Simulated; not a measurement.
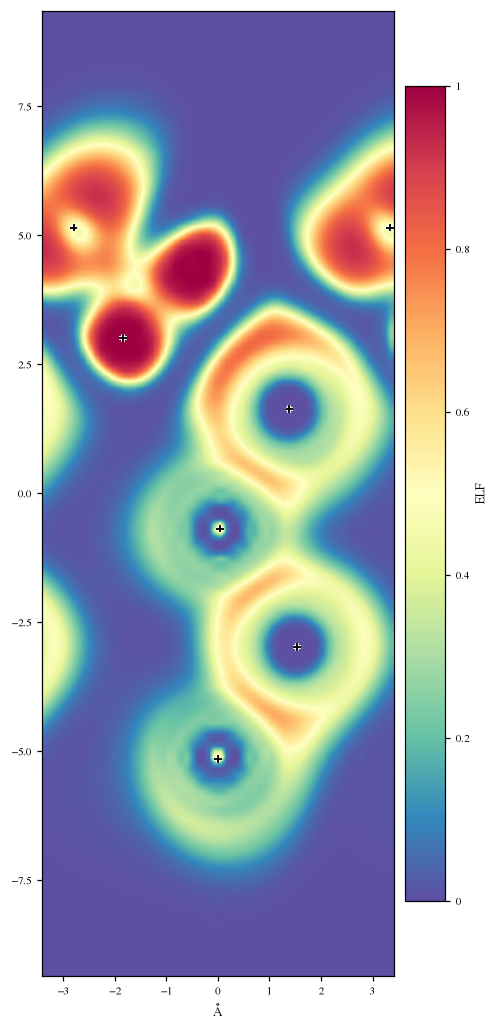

The ELF on a plane through atoms (crosses mark nuclei in the plane).

The calculation used DFT PBE+D3(BJ), scalar-relativistic, plane waves, PAW.

Candidates:
A. Ga8Sb8H2CCl2 (slab), a = 8.67 Å, b = 6.13 Å, c = 26.31 Å, α = 90.00°, β = 90.00°, γ = 90.00°. Relaxed with some atoms held in place (force components of up to 1.2 eV/Å remain on those).
B. GaSb (slab), a = 8.67 Å, b = 6.13 Å, c = 22.50 Å, α = 90.00°, β = 90.00°, γ = 90.00°. Relaxed with some atoms held in place (force components of up to 1.2 eV/Å remain on those).

> Which system is this?

Candidate A: Ga8Sb8H2CCl2 on the (100) plane of the calculation cell, a cut from vacuum to vacuum, which holds Ga, Sb, Cl and H.

Run times: of two timed runs behind this (PBE+D3(BJ) relaxation), the shorter took 36 s of wall time and the longer 10 min, on 4 threads of AMD EPYC 9R45 (Zen 5) or Intel Xeon 6975P-C (Granite Rapids). Shared hosts; development build.
